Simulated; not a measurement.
```
CELL_PARAMETERS angstrom
2.94277 0.00000 0.00000
0.00000 3.28033 0.00000
0.00000 0.00000 4.67745
ATOMIC_POSITIONS crystal
Si 0.00000 0.00000 0.15686
Si 0.50000 0.50000 0.84314
Ni 0.00000 0.00000 0.65750
Ni 0.50000 0.50000 0.34250
```

Space group Pmmn; a cell that goes back to a database of computed crystals (as listed there, or changed since), not necessarily the ambient phase; computed without spin polarisation.

The calculation used DFT, PBEsol, PAW with the program's default frozen-core files, scalar-relativistic.

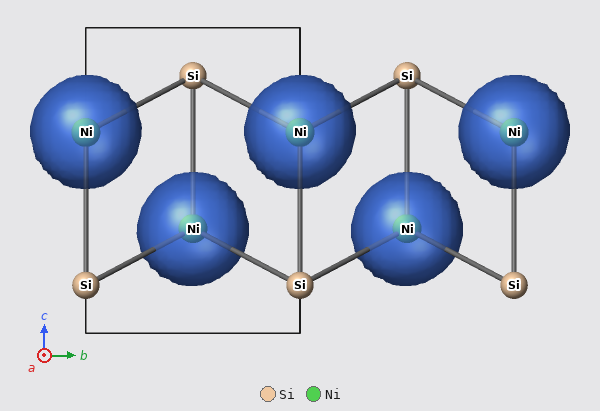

SiNi. Isosurface of the valence charge density (pseudo) at 0.8 e/Å³ (blue), seen along the a axis. Sticks mark near contacts.

Core electrons are frozen (PAW), and the valence fields are smoothed inside the atomic spheres.

Question: Which contacts does the surface bridge?

Answer: At this value the density breaks into separate islands; it holds about 70 % of the electrons treated as valence (semicore included). It bridges none of the near contacts. It is pinched off along the shortest Si–Ni (2.34 Å) contacts. On the grid the lowest density along these lines, outside the cores, is 0.48 e/Å³ (Si–Ni, 2.34 Å).

Time and hardware: the run behind this (4 atoms in its input) needed 51 s of wall time on one thread of Arm Neoverse V2, with a peak memory of 0.54 GiB. Command: `dft run input.yaml --threads 1 --pin off --max-ram 4096MiB --backend cpu --events-out ev --progress --plain --runs-dir out`. The host was shared, so the time is rough. The program was a development build.
